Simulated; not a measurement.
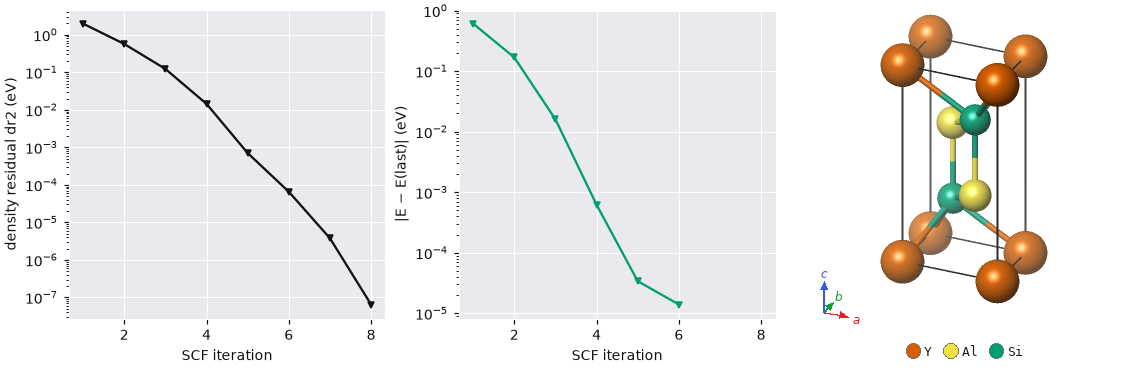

Beside the plot: the structure in its conventional cell.

The plot shows the SCF iterations of a calculation: density residual dr2, distance of the Harris–Foulkes energy from its last value. Energy differences below 3 × 10⁻⁶ eV aren't drawn. The starting density is a sum of atomic densities corrected by a trained network.

YAl₂Si₂ (5 atoms in the cell), run with an electronic-structure code.

```
crystal:
  lattice:
    - [4.2048870511, 0.0, 0.0]
    - [-2.1024435256, 3.6415390063, 0.0]
    - [0.0, 0.0, 6.5782067745]
  atoms:
    - { symbol: "Y", position: [0.0, 0.0, 0.0] }
    - { symbol: Al, position: [0.3333333333, 0.6666666667, 0.6447675395] }
    - { symbol: Al, position: [0.6666666667, 0.3333333333, 0.3552324605] }
    - { symbol: Si, position: [0.3333333333, 0.6666666667, 0.2596977796] }
    - { symbol: Si, position: [0.6666666667, 0.3333333333, 0.7403022204] }
basis:
  ecutwfc: 420
kpoints:
  mp_grid: { grid: [1, 1, 1] }
hamiltonian:
  xc: lda
scf:
  occupations: { method: gaussian, width: 0.1 }
  max_iter: 75
output:
  forces: true
  eigenvalues: true
  stress: true
```

Run as:
```bash
dft run input.yaml --threads 1 --pin off --max-ram 2560MiB --backend cpu --events-out ev --progress --plain --runs-dir out
```

Question: How did this run end?

Answer: Converged, in 8 iterations. The residual falls at every step.

Question: Read the residual at the first and at the last step drawn.

Answer: It starts near 2 and ends near 6 × 10⁻⁸ eV.

Question: Is anything amiss with this input?

Answer: The input holds a fault (one k-point for a small cell). The SCF closed all the same, which doesn't make the results meaningful for the real system.

Timing: the run behind this (5 atoms in its input) took 2.1 s of wall time on one thread of Intel Xeon at 2.5 GHz (Skylake/Cascade Lake), with a peak memory of 0.29 GiB. The host was shared with other jobs. The program was a development build.
